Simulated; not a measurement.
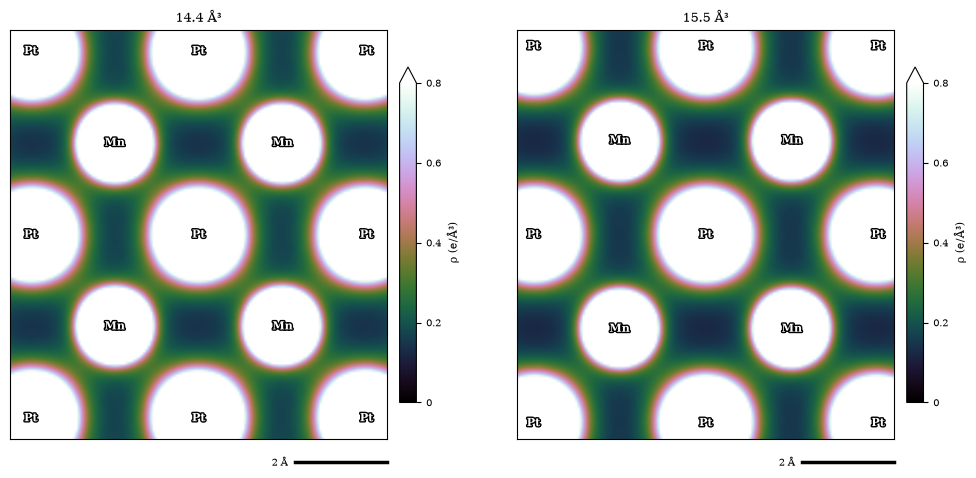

MnPt. The valence pseudo-density of cells scaled evenly to different volumes (given per atom above each panel), on the (11̄0) plane of each (indices in the axes of the cell below), at one length scale and on one colour scale.

Spin-polarised.

Computed with Kohn-Sham DFT of a periodic cell, r2SCAN, built-in PAW.

In a PAW calculation such maps are meaningful between the atoms, not at the nuclei.

The largest cell:

```xyz
2
Lattice="2.8855 0.0000 0.0000 0.0000 2.8855 0.0000 0.0000 0.0000 3.7318" Properties=species:S:1:pos:R:3 pbc="T T T"
Pt    1.4428    1.4428    1.8659
Mn    0.0000    0.0000    0.0000
```

| volume (Å³/atom) | Mn–Pt contact in the plane (Å) | ρ at its midpoint (e/Å³) | pressure (GPa) | largest moment (μB) | 
| --- | --- | --- | --- | --- |
| 14.36 | 2.694 | 0.341 | 8.7 | 4.01 | 
| 14.66 | 2.712 | ? | ? | ? | 
| 15.54 | 2.765 | 0.300 | −5.9 | 4.12 | 

**What values belong in the row with question marks?**

Over the known rows ln ρ falls by 1.80 per Å of Mn–Pt distance (the line through the two), which gives 0.330 e/Å³ at 2.712 Å; the calculation gives 0.330 e/Å³. For the pressure, a straight line in volume between the neighbouring rows gives 5.0 GPa; the calculation gives 4.4, lower because pressure rises ever faster on compression. For the largest moment, a straight line in volume between the neighbouring rows gives 4.04 μB; the calculation gives 4.04.

Cost: 3 timed runs behind this (r2SCAN single point; inputs of 2 atoms) took 7 to 8.7 s of wall time each, on 2 threads of Intel Xeon Platinum 8488C (Sapphire Rapids). Launch command: `dft run input.yaml --threads 2 --pin off --max-ram 5632MiB --backend cpu --events-out ev --progress --plain --runs-dir out`. The hosts were shared, so the times are rough. The program was a development build.
